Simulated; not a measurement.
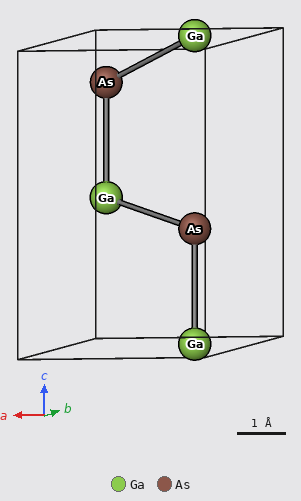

Normal modes of solid GaAs, space group P6₃mc (No. 186), at the zone centre. Style: ball-and-stick. Shown: the cell of the calculation, from a free direction.

These are results of DFT PBEsol, scalar-relativistic, plane waves, PAW, not measurements.

Input file:
```yaml
crystal:
  lattice:
    - [3.9881428578, 0.0, 0.0]
    - [-1.9940714289, 3.4538330288, 0.0]
    - [0.0, 0.0, 6.5751186267]
  atoms:
    - { symbol: Ga, position: [0.3333333333, 0.6666666667, 1.0000156949] }
    - { symbol: Ga, position: [0.6666666667, 0.3333333333, 0.5000156949] }
    - { symbol: As, position: [0.3333333333, 0.6666666667, 0.3739843051] }
    - { symbol: As, position: [0.6666666667, 0.3333333333, 0.8739843051] }
basis:
  ecutwfc: 420
kpoints:
  mp_grid: { grid: [12, 12, 6] }
hamiltonian:
  xc: pbesol
scf:
  occupations: { method: fixed }
output:
  eigenvalues: true
phonons:
  method: dfpt
  dielectric: true
  rigid_motions: translations
  eigenvectors: true
```

Command:
```bash
dft run input.yaml --threads 1 --pin off --max-ram 3072MiB --backend cpu --events-out ev --progress --plain --runs-dir out
```

Frequencies are those without the non-analytic (LO–TO) term.

### List the optical modes.

The calculation's cell holds 4 atoms, so there are 9 optical modes, in 6 levels. The optical modes span 2E₂ + 2B₁ + A₁ + E₁. No level is unstable.

```
level  symmetry  frequency (cm⁻¹)                    activity
    1        E₂                54                Raman-active
    2        B₁               202                      silent
    3        B₁               232                      silent
    4        E₂               252                Raman-active
    5        A₁               261  infrared- and Raman-active
    6        E₁               263  infrared- and Raman-active
```

The displacement patterns (one member of each degenerate set):

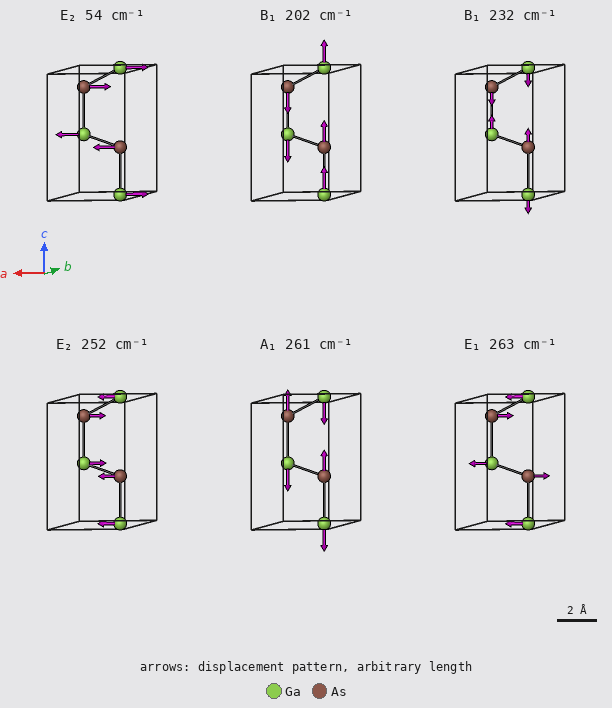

Cost: the PBEsol phonon run behind this took 7.3 min of wall time on one thread of AMD EPYC 9R45 (Zen 5), with a peak memory of 2.7 GiB. The host was shared, and the program was a development build.
